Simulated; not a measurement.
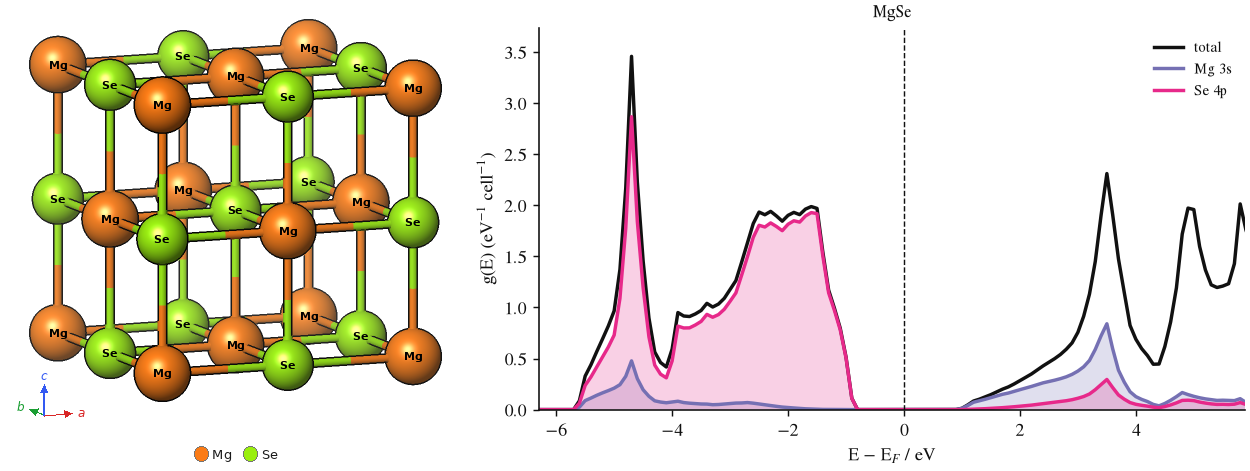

Write a caption that states what the plot shows.

Density of states of MgSe, space group Fm-3m, 2 atoms in the cell, beside the structure. Level of theory: DFT PBE, scalar-relativistic, plane waves, PAW, no spin polarisation, 8×8×8 k mesh, 420 eV cutoff. Energies are counted from the Fermi level. The partial curves are projected on Löwdin-orthogonalised atomic shells; they sum to less than the total at higher energies, where shells without a projector contribute.

There is a gap; over the k points computed it is 1.77 eV. By projected weight, the top eV of the valence band is Se 4p almost alone; the bottom eV of the conduction band is Mg 3s (85 %). The upper group of valence states starts about 4.7 eV under the valence-band top (which lies at −0.9 eV on this axis), with a gap beneath it; it holds about 6 electrons a cell. The tallest peak in the window is at −4.7 eV; by projected weight it is Se 4p (85 %) and Mg 3s (15 %).

The PBE single point behind this (2 atoms in its input) took 9.8 s (wall time) on one thread of AMD EPYC 9B14 (Zen 4), with a peak memory of 0.35 GiB. The host was shared, so the time is rough. The program was a development build.
